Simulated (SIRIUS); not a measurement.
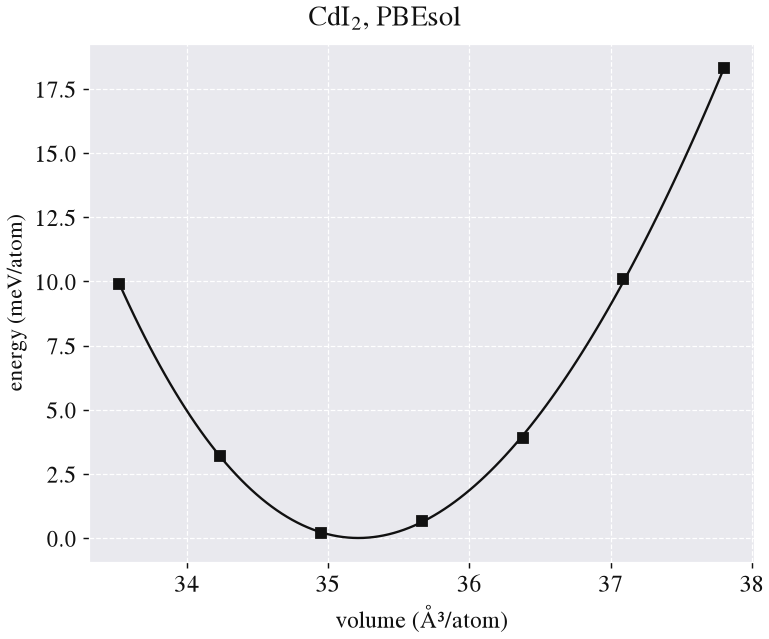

The figure shows the energy against volume for CdI₂, space group P-3m1 (No. 164).

The given structure:
```cif
data_structure
_symmetry_space_group_name_H-M 'P 1'
_symmetry_Int_Tables_number 1
_cell_length_a 4.2440
_cell_length_b 4.2440
_cell_length_c 6.8590
_cell_angle_alpha 90.000
_cell_angle_beta 90.000
_cell_angle_gamma 120.000
_cell_volume 106.99
loop_
_atom_site_label
_atom_site_type_symbol
_atom_site_fract_x
_atom_site_fract_y
_atom_site_fract_z
_atom_site_occupancy
I1 I 0.66667 0.33333 0.75080 1
I2 I 0.33333 0.66667 0.24920 1
Cd1 Cd 0.00000 0.00000 0.00000 1
```

Calculation (SIRIUS 7.12.0): all-electron LAPW DFT, no spin polarisation; energies at scaled volumes of the given cell, shape and fractions fixed, counted from the fit's minimum, third-order Birch-Murnaghan fit. Level: PBEsol.

k mesh 7×7×4; occupations Fermi–Dirac; smearing width 0.05 eV; potentials all electron FP LAPW; program settings basis apw+lo standard, gk cutoff 3.31 1/bohr, pw cutoff 20 1/bohr.

This calculation gives: equilibrium volume 35.22 Å³/atom and bulk modulus 35.5 GPa.

Now Cd is replaced by Mg on all its sites, which gives MgI₂ in the same structure. The second calculation uses k mesh 8×8×4. What happens?

The equilibrium volume falls from 35.22 to 33.12 Å³/atom (−6.0 %) and the bulk modulus falls from 35.5 to 31.6 GPa (−11 %).

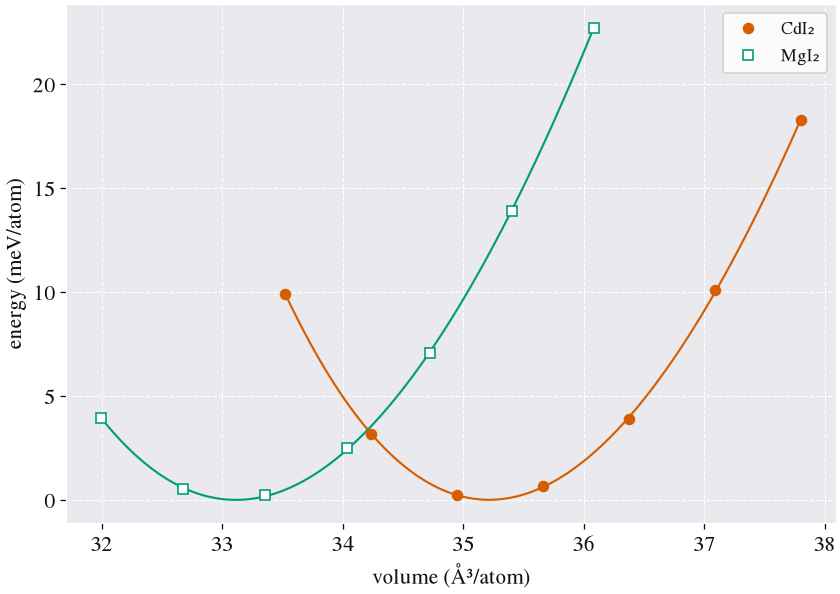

The two results together.

For both, limits of the calculation: the atomic fractions, and in a volume scan the shape, are frozen while scaling, which makes layered, chain and framework solids too stiff.

V0 and the bulk modulus come from third-order Birch–Murnaghan fits.

Time and hardware: of two timed runs behind this (PBEsol equation of state; inputs of 3 atoms), the shorter took 15 min of wall time and the longer 21 min, on one thread of Arm Neoverse V1 or Arm Neoverse V2. The hosts were shared, so the times are rough.
